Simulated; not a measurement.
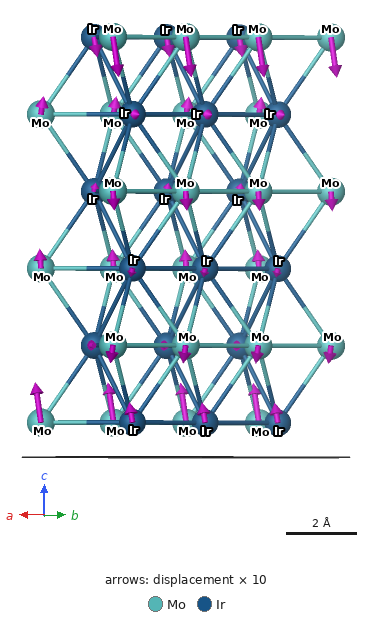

This is a relaxation of a slab of composition MoIr (cut from the Pmma phase). The starting structure is drawn; purple arrows show the displacements, magnified 10 times.

The picture is a ball-and-stick view of the 3 × 1 repeat of the cell, outlined in the plane, without the vacuum, seen from a free direction.

The slab is the (1 0 0) face of MoIr.

Theory: DFT PBE, scalar-relativistic, plane waves, PAW. (plane-wave cutoff 420 eV; k-point mesh 12 × 7 × 1; occupations gaussian; smearing width 0.1 eV; no spin polarisation; dipole correction; atoms relaxed in a fixed cell; force threshold 0.02 eV/Å; at most 60 steps)

Q: Atoms of which element are displaced furthest, and by how much?

A: Molybdenum: up to 0.12 Å, against 0.06 Å for iridium.

Q: Describe the change and its energy.

A: After 4 geometry steps the energy has fallen by 0.284 eV per cell of the calculation. The largest force component goes from 1.2 to 0.018 eV/Å. The largest moves relative to the layer's centre, 0.12 Å, are those of Mo atoms. By element the largest moves are Mo 0.12 Å, Ir 0.06 Å. The cell stays as it was. Some distances before and after: Mo–Mo 2.773 → 2.630 Å, Mo–Mo 2.773 → 2.676 Å, Ir–Mo 2.728 → 2.634 Å, Mo–Mo 2.773 → 2.866 Å.

The PBE relaxation behind this (12 atoms in its input) took 4.7 min on 4 threads of Arm Neoverse V1, with a peak memory of 1.6 GiB. Command: `dft run input.yaml --threads 4 --pin off --max-ram 10240MiB --backend cpu --events-out ev --progress --plain --runs-dir out`. The host was shared with other jobs. The program was a development build.
